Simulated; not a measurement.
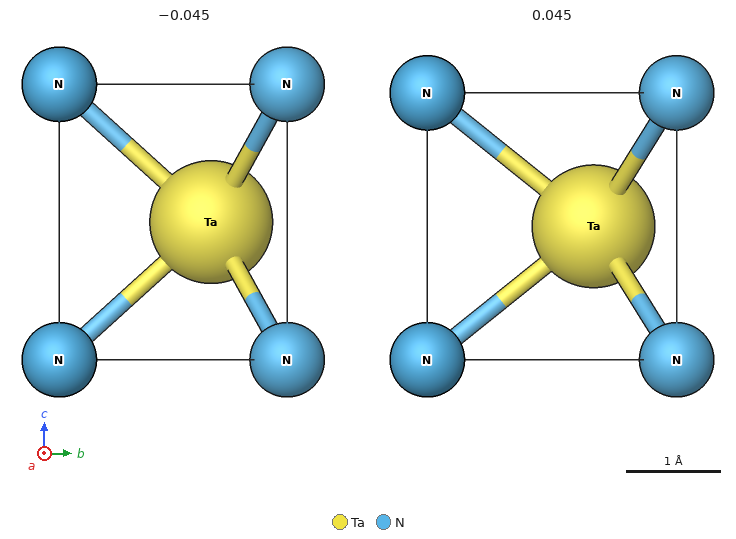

Solid TaN (set up in P-6m2), under biaxial strain in the a–b plane (c relaxed, atoms fixed by symmetry), with energies (extrapolated to zero smearing) counted from the relaxed crystal, which is the row at zero. The picture shows the first and the last member. The picture is a ball-and-stick view of the cell of the calculation, seen along the a axis.

Computed with an electronic-structure code: DFT r2SCAN, scalar-relativistic, plane waves, PAW. (plane-wave cutoff 500 eV; k-point mesh 24 × 24 × 18; occupations gaussian; smearing width 0.1 eV; no spin polarisation; force threshold 0.008 eV/Å)

| strain | energy (meV/atom) | a (Å) | c (Å) |
| --- | --- | --- | --- |
| −0.045 | 126.37 | 2.804 | 2.936 |
| −0.03 | 54.28 | 2.848 | 2.918 |
| −0.015 | 13.09 | 2.892 | 2.900 |
| 0.0 | 0.00 | 2.936 | 2.885 |
| 0.015 | 12.30 | 2.980 | 2.870 |
| 0.03 | ? | ? | ? |
| 0.045 | 103.06 | 3.068 | 2.845 |

**Fill in the missing row.**

A parabola through three neighbouring rows (0.0, 0.015, 0.045) gives, with Lagrange weights, (−0.3333)(0.00) + (1.0000)(12.30) + (0.3333)(103.06) = 46.65 meV/atom. The calculation gives 47.45 meV/atom (a = 3.024 Å, c = 2.857 Å). The estimate is 0.80 meV/atom too low. From the first member to the last: Ta–Ta 2.804 → 3.068 Å, Ta–Ta 2.936 → 2.845 Å, N–Ta 2.185 → 2.272 Å.

The whole series:

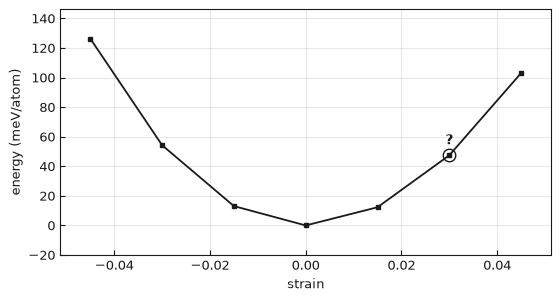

Whether another phase lies lower wasn't checked.

Wall-clock times with 2 atoms in the input, where recorded: r2SCAN single point, 65 s; r2SCAN cell relaxation (6 runs), 5.2 to 6.3 min each. They ran on one thread of Intel Xeon at 2.5 GHz (Skylake/Cascade Lake). Launch command: `dft run input.yaml --threads 1 --pin off --max-ram 2560MiB --backend cpu --events-out ev --progress --plain --runs-dir out`. This isn't a like-for-like benchmark. The hosts were shared, so the times are rough. The program was a development build.
